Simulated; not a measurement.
## TiAl₂: a changed input and its effect

System: TiAl₂ (12 atoms in the cell).
Method of run A: DFT PBEsol, scalar-relativistic, plane waves, PAW, no spin polarisation.

The structure derives from an entry of the Crystallography Open Database. Text and figures count atoms from 1; the logs count them from 0 in places.

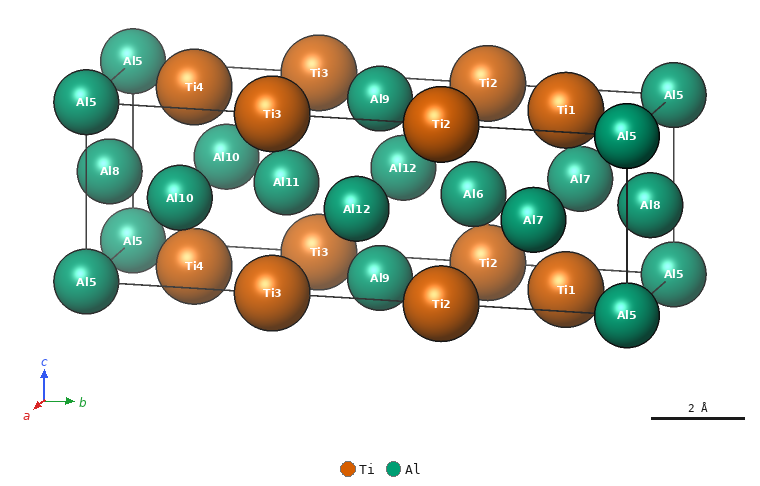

Fig. 1: The input geometry (spheres-only view of the cell of the calculation, seen slightly off an axis; atoms are numbered from 1 in the order of the input).

Input file, run A:
```yaml
crystal:
  lattice:
    - [3.9006678785, 0.0, 0.0]
    - [0.0, 12.0525533427, 0.0]
    - [0.0, 0.0, 3.9724249777]
  atoms:
    - { symbol: Ti, position: [0.5, 0.8437800178, 0.0] }
    - { symbol: Ti, position: [0.0, 0.6562199822, 0.0] }
    - { symbol: Ti, position: [0.0, 0.3437800178, 0.0] }
    - { symbol: Ti, position: [0.5, 0.1562199822, 0.0] }
    - { symbol: Al, position: [0.0, 0.0, 0.0] }
    - { symbol: Al, position: [0.5, 0.6729037618, 0.5] }
    - { symbol: Al, position: [0.0, 0.8270962382, 0.5] }
    - { symbol: Al, position: [0.5, 0.0, 0.5] }
    - { symbol: Al, position: [0.5, 0.5, 0.0] }
    - { symbol: Al, position: [0.0, 0.1729037618, 0.5] }
    - { symbol: Al, position: [0.5, 0.3270962382, 0.5] }
    - { symbol: Al, position: [0.0, 0.5, 0.5] }
basis:
  ecutwfc: 420
kpoints:
  mp_grid: { grid: [10, 4, 10] }
hamiltonian:
  xc: pbesol
scf:
  occupations: { method: gaussian, width: 0.1 }
output:
  forces: true
  stress: true
  eigenvalues: true
```

Launched with:
```bash
dft run input.yaml --threads 1 --pin off --max-ram 2560MiB --backend cpu --events-out ev --progress --plain --runs-dir out
```

Hardware: 1 thread of AMD EPYC (Zen 3), 189 GiB of memory available, shared host.

Output, shortened to warnings, some set-up lines, iterations and results (run A):
```
Basis set: ecut = 420 eV, 3669 PW (Γ), exchange–correlation on 54×162×54 points (8 copies of the dense FFT grid, shifted against one another)
Symmetry: 16 space group operations
k-points: 108 of 400
Initial density: superposition of atomic densities (neutral atoms: chi_scale 0, normalization atom), corrected by the library's trained network
[...]
SCF iter   1: F=—  HF=-14097.206748 eV  |F-HF|=—  |Δ(HF+E_count)|=         —  Δρ=3.84e-3  dr2=2.36e-2  ethr=1.77e-3  ⟨swp⟩=7.0  Hψ=23659  notcnv=0
SCF iter   2: F=—  HF=-14097.202079 eV  |F-HF|=—  |Δ(HF+E_count)|=   4.67e-3  Δρ=1.94e-3  dr2=7.73e-3  ethr=3.28e-5  ⟨swp⟩=2.3  Hψ=8550  notcnv=0  defer=1
SCF iter   3: F=—  HF=-14097.200214 eV  |F-HF|=—  |Δ(HF+E_count)|=   1.86e-3  Δρ=3.15e-4  dr2=4.71e-4  ethr=1.07e-5  ⟨swp⟩=2.5  Hψ=7793  notcnv=0  defer=1
SCF iter   4: F=—  HF=-14097.200114 eV  |F-HF|=—  |Δ(HF+E_count)|=   9.97e-5  Δρ=8.41e-5  dr2=1.71e-5  ethr=6.55e-7  ⟨swp⟩=2.0  Hψ=6840  notcnv=0  defer=1
SCF iter   5: F=—  HF=-14097.200245 eV  |F-HF|=—  |Δ(HF+E_count)|=   1.31e-4  Δρ=2.16e-5  dr2=1.14e-6  ethr=2.38e-8  ⟨swp⟩=2.2  Hψ=6789  notcnv=0  defer=1
SCF iter   6: F=-14097.200245 eV  HF=-14097.200245 eV  |F-HF|=4.56e-8  |Δ(HF+E_count)|=   2.04e-7  Δρ=6.18e-6  dr2=8.15e-8  ethr=1.39e-10  ⟨swp⟩=9.0  Hψ=21544  notcnv=0
SCF 1 converged in 6 iterations: F = -14097.200245 eV  dr2 = 8.15e-8
SCF converged after 6 iterations
Free energy (F): -14097.200245 eV
Harris-Foulkes:  -14097.200245 eV  (|F-HF|=4.56e-8)
Internal energy: -14097.172855 eV  (E = F + TS)
E sigma→0 (E₀):  -14097.186550 eV
Entropy (-TS):   -0.027390 eV (-2.282 meV/atom)
Fermi energy:    10.468208 eV
--- Per-component energies (eV) ---
  E_band       = -622.205297
  E_kinetic    = 1285.210279
  E_local      = -4646.528281  (includes V_loc(G=0)·N_el)
  E_nonlocal   = 125.216877
  E_hartree    = 2028.218929
  E_xc         = -707.835996
  E_vxc        = -726.806659  (∫ρ·V_xc dr)
  E_paw        = -7731.835307  (= ΣΔE_a)
  E_vpaw       = -715.735314  (= ΣTr[D̂ρ^β])
  E_aug_tail   = 0.000444  (compensation charges beyond the density's cutoff)
  E_ewald      = -4450.330450
  E_core_change = 0.710649  (= ΣΔE_core)
  E_smearing   = -0.027390  (= −TS)
  E_closure    = 0.000000  (closes the sum)
  Σ components = -14097.200245   (vs F -14097.200245, Δ=0.00e0)
--- Forces (eV/Å), atoms counted from 1 ---
  atom   1  Ti     0.00000000    -0.00164403    -0.00000000
  atom   2  Ti    -0.00000000     0.00164403     0.00000000
  atom   3  Ti     0.00000000    -0.00164403    -0.00000000
  atom   4  Ti    -0.00000000     0.00164403     0.00000000
  atom   5  Al     0.00000000     0.00000000     0.00000000
  atom   6  Al    -0.00000000    -0.00159770     0.00000000
  atom   7  Al     0.00000000     0.00159770    -0.00000000
  atom   8  Al    -0.00000000     0.00000000     0.00000000
  atom   9  Al     0.00000000     0.00000000    -0.00000000
  atom  10  Al    -0.00000000    -0.00159770     0.00000000
  atom  11  Al     0.00000000     0.00159770    -0.00000000
  atom  12  Al    -0.00000000     0.00000000     0.00000000
  max |Σ_I F_I| component: 3.47e-18 eV/Å
--- Stress (GPa, compression-positive) ---
       -0.011011      -0.000000      -0.000000
       -0.000000       0.016669       0.000000
       -0.000000       0.000000      -0.003916
  P = ⅓ Tr σ = 0.0006 GPa (0.006 kbar)
```

The input of run B differs as follows (lines with − go, lines with + come):
```diff
-    - [3.9006678785, 0.0, 0.0]
-    - [0.0, 12.0525533427, 0.0]
-    - [0.0, 0.0, 3.9724249777]
+    - [3.8785405834, 0.0, 0.0]
+    - [0.0, 12.002483587, 0.0]
+    - [0.0, 0.0, 4.0518734773]
-    - { symbol: Ti, position: [0.5, 0.8437800178, 0.0] }
-    - { symbol: Ti, position: [0.0, 0.6562199822, 0.0] }
-    - { symbol: Ti, position: [0.0, 0.3437800178, 0.0] }
-    - { symbol: Ti, position: [0.5, 0.1562199822, 0.0] }
+    - { symbol: Ti, position: [0.5, 0.8432137529, 0.0] }
+    - { symbol: Ti, position: [0.0, 0.6567862471, 0.0] }
+    - { symbol: Ti, position: [0.0, 0.3432137529, 0.0] }
+    - { symbol: Ti, position: [0.5, 0.1567862471, 0.0] }
-    - { symbol: Al, position: [0.5, 0.6729037618, 0.5] }
-    - { symbol: Al, position: [0.0, 0.8270962382, 0.5] }
+    - { symbol: Al, position: [0.5, 0.6727037898, 0.5] }
+    - { symbol: Al, position: [0.0, 0.8272962102, 0.5] }
-    - { symbol: Al, position: [0.0, 0.1729037618, 0.5] }
-    - { symbol: Al, position: [0.5, 0.3270962382, 0.5] }
+    - { symbol: Al, position: [0.0, 0.1727037898, 0.5] }
+    - { symbol: Al, position: [0.5, 0.3272962102, 0.5] }
+  mixing: { algorithm: broyden, beta: 0.1, ndim: 4 }
```

Predict how the results change.

With the same functional and potentials, run B lies 3.1 meV per atom higher. The pressure goes from 0.00 to −1.06 GPa. The volume per atom goes from 15.56 to 15.72 Å³. The SCF takes 11 iterations against 6. The plane waves at Γ go from 3669 to 3685.

Output, shortened to warnings, some set-up lines, iterations and results (run B):
```
Basis set: ecut = 420 eV, 3685 PW (Γ), exchange–correlation on 54×162×60 points (8 copies of the dense FFT grid, shifted against one another)
Symmetry: 16 space group operations
k-points: 108 of 400
Initial density: superposition of atomic densities (neutral atoms: chi_scale 0, normalization atom), corrected by the library's trained network
[...]
SCF iter   1: F=—  HF=-14097.169371 eV  |F-HF|=—  |Δ(HF+E_count)|=         —  Δρ=3.84e-3  dr2=2.37e-2  ethr=1.77e-3  ⟨swp⟩=7.0  Hψ=23599  notcnv=0
SCF iter   2: F=—  HF=-14097.168710 eV  |F-HF|=—  |Δ(HF+E_count)|=   6.61e-4  Δρ=3.49e-3  dr2=1.89e-2  ethr=3.29e-5  ⟨swp⟩=1.3  Hψ=6099  notcnv=0  κ⁻¹=1.0e0(r=1)
SCF iter   3: F=—  HF=-14097.164328 eV  |F-HF|=—  |Δ(HF+E_count)|=   4.38e-3  Δρ=1.32e-3  dr2=7.61e-3  ethr=2.63e-5  ⟨swp⟩=2.7  Hψ=9164  notcnv=0  κ⁻¹=2.5e-2(r=2)
SCF iter   4: F=—  HF=-14097.164326 eV  |F-HF|=—  |Δ(HF+E_count)|=   1.71e-6  Δρ=1.44e-3  dr2=7.32e-3  ethr=1.06e-5  ⟨swp⟩=1.1  Hψ=4764  notcnv=0  κ⁻¹=6.4e-4(r=3)
SCF iter   5: F=—  HF=-14097.163127 eV  |F-HF|=—  |Δ(HF+E_count)|=   1.20e-3  Δρ=4.02e-4  dr2=1.27e-4  ethr=1.02e-5  ⟨swp⟩=2.0  Hψ=6169  notcnv=0  κ⁻¹=5.7e-6(r=4)
SCF iter   6: F=—  HF=-14097.163104 eV  |F-HF|=—  |Δ(HF+E_count)|=   2.31e-5  Δρ=3.39e-4  dr2=1.02e-4  ethr=1.76e-7  ⟨swp⟩=1.8  Hψ=5365  notcnv=0  κ⁻¹=5.0e-6(r=4)
SCF iter   7: F=—  HF=-14097.163066 eV  |F-HF|=—  |Δ(HF+E_count)|=   3.79e-5  Δρ=6.72e-5  dr2=6.09e-6  ethr=1.41e-7  ⟨swp⟩=2.0  Hψ=8547  notcnv=0  κ⁻¹=2.3e-6(r=4)
SCF iter   8: F=—  HF=-14097.163065 eV  |F-HF|=—  |Δ(HF+E_count)|=   1.09e-6  Δρ=5.38e-5  dr2=2.85e-6  ethr=8.46e-9  ⟨swp⟩=2.0  Hψ=6392  notcnv=0  defer=177  κ⁻¹=2.9e-5(r=4)
SCF iter   9: F=—  HF=-14097.163064 eV  |F-HF|=—  |Δ(HF+E_count)|=   2.36e-7  Δρ=1.32e-5  dr2=1.59e-7  ethr=3.96e-9  ⟨swp⟩=2.0  Hψ=7780  notcnv=0  defer=177  κ⁻¹=6.2e-5(r=4)
SCF iter  10: F=—  HF=-14097.163064 eV  |F-HF|=—  |Δ(HF+E_count)|=   2.18e-8  Δρ=1.14e-5  dr2=1.09e-7  ethr=1.39e-10  ⟨swp⟩=8.9  Hψ=17818  notcnv=0  κ⁻¹=6.1e-5(r=4)
SCF iter  11: F=-14097.163064 eV  HF=-14097.163064 eV  |F-HF|=3.76e-8  |Δ(HF+E_count)|=   2.91e-8  Δρ=8.82e-6  dr2=7.41e-8  ethr=1.39e-10  ⟨swp⟩=3.2  Hψ=13583  notcnv=0
SCF 1 converged in 11 iterations: F = -14097.163064 eV  dr2 = 7.41e-8
SCF converged after 11 iterations
Stability not checked: this state was not tested for a lower state beside it, because the mixer in use, unlike msr1, does not test its closes by its own steps (another_mixer; see scf.mixing.algorithm and scf.lower_state_search)
Free energy (F): -14097.163064 eV
Harris-Foulkes:  -14097.163064 eV  (|F-HF|=3.76e-8)
Internal energy: -14097.137334 eV  (E = F + TS)
E sigma→0 (E₀):  -14097.150199 eV
Entropy (-TS):   -0.025731 eV (-2.144 meV/atom)
Fermi energy:    10.361748 eV
--- Per-component energies (eV) ---
  E_band       = -630.740349
  E_kinetic    = 1282.878291
  E_local      = -4680.517219  (includes V_loc(G=0)·N_el)
  E_nonlocal   = 124.837166
  E_hartree    = 2041.477722
  E_xc         = -706.905364
  E_vxc        = -725.602836  (∫ρ·V_xc dr)
  E_paw        = -7731.478040  (= ΣΔE_a)
  E_vpaw       = -715.286400  (= ΣTr[D̂ρ^β])
  E_aug_tail   = 0.000437  (compensation charges beyond the density's cutoff)
  E_ewald      = -4428.140975
  E_core_change = 0.710649  (= ΣΔE_core)
  E_smearing   = -0.025731  (= −TS)
  E_closure    = -0.000000  (closes the sum)
  Σ components = -14097.163064   (vs F -14097.163064, Δ=0.00e0)
--- Forces (eV/Å), atoms counted from 1 ---
  atom   1  Ti     0.00000000    -0.00006816     0.00000000
  atom   2  Ti     0.00000000     0.00006816     0.00000000
  atom   3  Ti     0.00000000    -0.00006816     0.00000000
  atom   4  Ti     0.00000000     0.00006816     0.00000000
  atom   5  Al     0.00000000     0.00000000     0.00000000
  atom   6  Al     0.00000000    -0.00005119     0.00000000
  atom   7  Al     0.00000000     0.00005119     0.00000000
  atom   8  Al     0.00000000    -0.00000000     0.00000000
  atom   9  Al     0.00000000     0.00000000     0.00000000
  atom  10  Al    -0.00000000    -0.00005119     0.00000000
  atom  11  Al    -0.00000000     0.00005119     0.00000000
  atom  12  Al     0.00000000    -0.00000000     0.00000000
  max |Σ_I F_I| component: 3.04e-18 eV/Å
--- Stress (GPa, compression-positive) ---
       -0.002626       0.000000       0.000000
        0.000000       0.005916       0.000000
        0.000000       0.000000      -3.189199
  P = ⅓ Tr σ = -1.0620 GPa (-10.620 kbar)
```

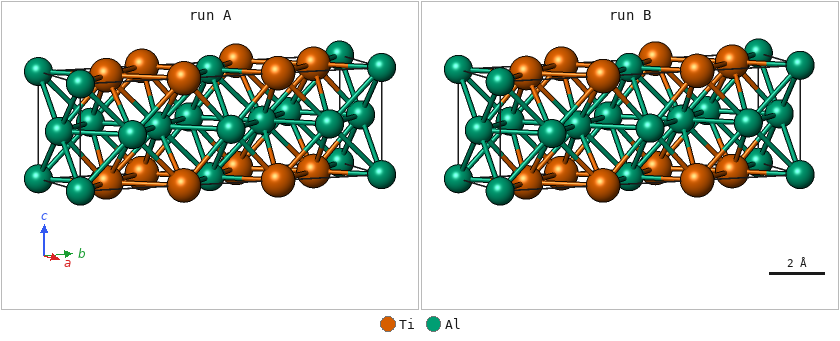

Fig. 2: The two input geometries at one scale (ball-and-stick view of the cell of the calculation, seen slightly off an axis). The largest moves relative to the cell, 0.007 Å, are those of Ti atoms. By element the largest moves are Ti 0.007 Å, Al 0.002 Å. (The mean shift of all atoms is removed.) Cell: a 3.901 → 3.879 Å (−0.6 %), b 12.053 → 12.002 Å (−0.4 %), c 3.972 → 4.052 Å (+2.0 %). Volume +1.0 %. Among the contacts that change: Al–Ti 2.737 → 2.765 Å, Ti–Ti 2.986 → 2.961 Å, Al–Al 2.784 → 2.804 Å, Al–Ti 2.791 → 2.811 Å.

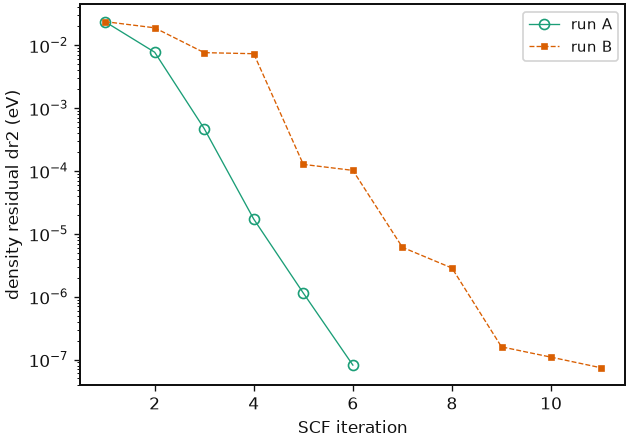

Fig. 3: Convergence of the two runs: density residual dr2 against the SCF iteration. Run A takes 6 iterations in all, and run B takes 11.

The two runs side by side:

| quantity | run A | run B |
| --- | --- | --- |
| outcome | converged | converged |
| free energy per atom (eV) | −1174.7667 | −1174.7636 |
| energy per atom, smearing taken to zero (eV) | −1174.7655 | −1174.7625 |
| gap on the mesh (eV) | 0.00 | 0.00 |
| pressure (GPa) | 0.00 | −1.06 |
| volume per atom (Å³) | 15.56 | 15.72 |
| largest force (eV/Å) | 0.002 | 0.000 |
| SCF iterations | 6 | 11 |
| irreducible k-points | 108 | 108 |
| plane waves at Γ | 3669 | 3685 |
| wall time (shared host) | 1.8 min | 2.4 min |
